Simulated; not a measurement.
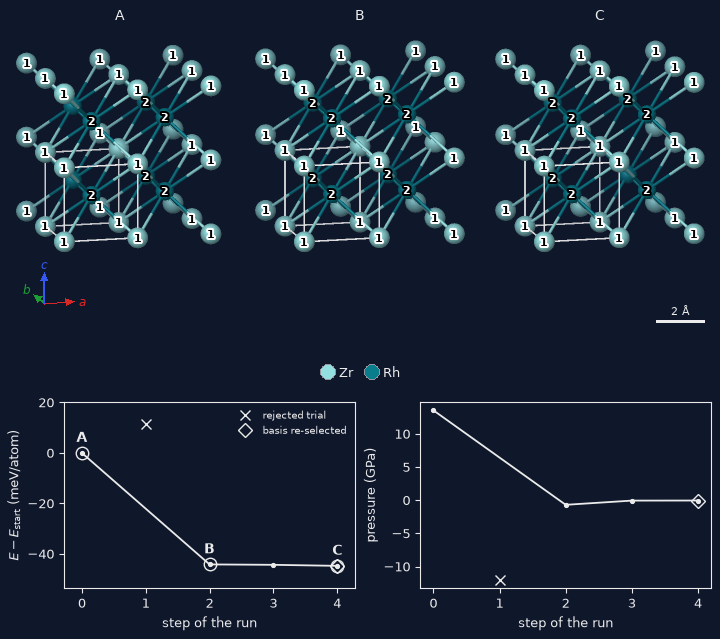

Frames of a relaxation of crystalline ZrRh (a generated structure, set up in Pm-3m) (coarse preliminary run), marked on the history of the run. Style: ball-and-stick. Shown: the cell of the calculation, repeated 2 × 2 × 2 with one cell outlined, slightly off an axis.

Case: Nb → Zr, Ru → Rh on all its sites, cell and atoms relaxed.

These are results of an electronic-structure code, DFT PBEsol, scalar-relativistic, plane waves, PAW, not measurements. Set-up: plane-wave cutoff 420 eV; k-point mesh 6 × 6 × 6; occupations gaussian; smearing width 0.1 eV; no spin polarisation; cell and atoms relaxed; force threshold 0.05 eV/Å; at most 60 steps.

Describe the path.

The atoms keep their places relative to the cell (all moves are under 0.005 Å). The volume changes by +6.9 %, with a = b = c 3.188 → 3.259 Å (+2.2 %). Some distances before and after: Zr1–Zr1 3.188 → 3.259 Å, Zr1–Rh2 2.761 → 2.823 Å. The space group stays Pm-3m (No. 221). After 2 accepted moves (4 points after the start) the energy has fallen by 44.7 meV per atom. All forces vanish by symmetry, so only the cell relaxes. The pressure goes from 13.55 to −0.04 GPa. The line search rejected the trial step at point 1 of the run. The SCF was repeated once at an unchanged geometry on a basis and grid sized afresh for the cell, which shifted the energy by 0.4 meV per atom at most. From step 0 to 2: volume +7.2 %, energy −44.2 meV per atom. From step 2 to 4: volume −0.3 %, energy −0.6 meV per atom.

| step | E − E(0), meV/atom | pressure, GPa | volume, Å³/atom | note |
| --- | --- | --- | --- | --- |
| 0 | 0.00 | 13.55 | 16.199 |  |
| 1 | 11.29 | -12.02 | 18.686 | rejected |
| 2 | -44.16 | -0.69 | 17.373 |  |
| 3 | -44.32 | -0.05 | 17.313 |  |
| 4 | -44.73 | -0.04 | 17.313 | same geometry, new basis |

Timing: the PBEsol cell relaxation behind this (2 atoms in its input) took 3.3 s of wall time on one thread of Intel Xeon 6975P-C (Granite Rapids), with a peak memory of 0.37 GiB. Command: `dft run input.yaml --threads 1 --pin off --max-ram 2560MiB --backend cpu --events-out ev --progress --plain --runs-dir out`. The host was shared with other jobs. The program was a development build.
